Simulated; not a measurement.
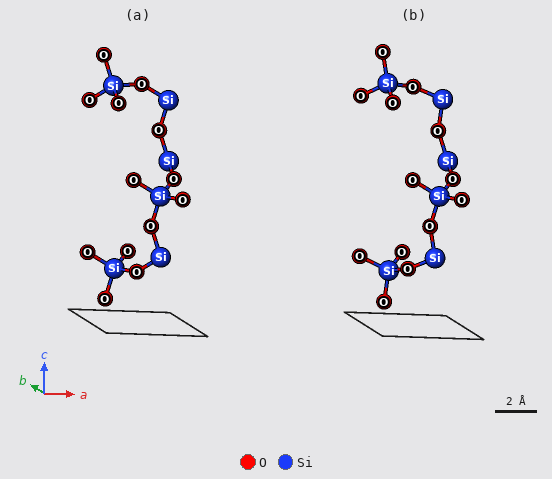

The structure of a slab of composition Si$_{6}$O$_{13}$ (cut from the I-42d phase) before (left) and after (right) a relaxation, at one scale.

The picture is a ball-and-stick view of the cell of the calculation, outlined in the plane, without the vacuum, seen slightly off an axis.

Case: (1 0 1) slab, atoms relaxed. The slab is the (1 0 1) face of SiO2.

Level of theory: DFT PBE, scalar-relativistic, plane waves, PAW. (plane-wave cutoff 420 eV; k-point mesh 6 × 6 × 1; occupations gaussian; smearing width 0.05 eV; no spin polarisation; dipole correction; atoms relaxed in a fixed cell; force threshold 0.02 eV/Å; at most 60 steps)

Q: What changed between the two?

A: The largest moves relative to the structure's centre, 0.33 Å, are those of O atoms. By element the largest moves are O 0.33 Å, Si 0.15 Å. The cell stays as it was. Among the contacts that change: O–Si 1.626 → 1.640 Å. Among the angles between lasting bonds that change: Si–O–Si 146.9° → 155.1°, Si–O–Si 146.9° → 151.7°, O–Si–O 110.9° → 106.5°. Over 9 geometry steps the energy falls by 63.6 meV per cell of the calculation. Largest force component: 0.73 eV/Å at the start, 0.0015 eV/Å at the end.

Run time: the PBE relaxation behind this (19 atoms in its input) needed 15 min of wall time on 2 threads of Arm Neoverse V1, with a peak memory of 1.4 GiB. Launch command: `dft run input.yaml --threads 2 --pin off --max-ram 5120MiB --backend cpu --events-out ev --progress --plain --runs-dir out`. The host was shared with other jobs. The program was a development build.
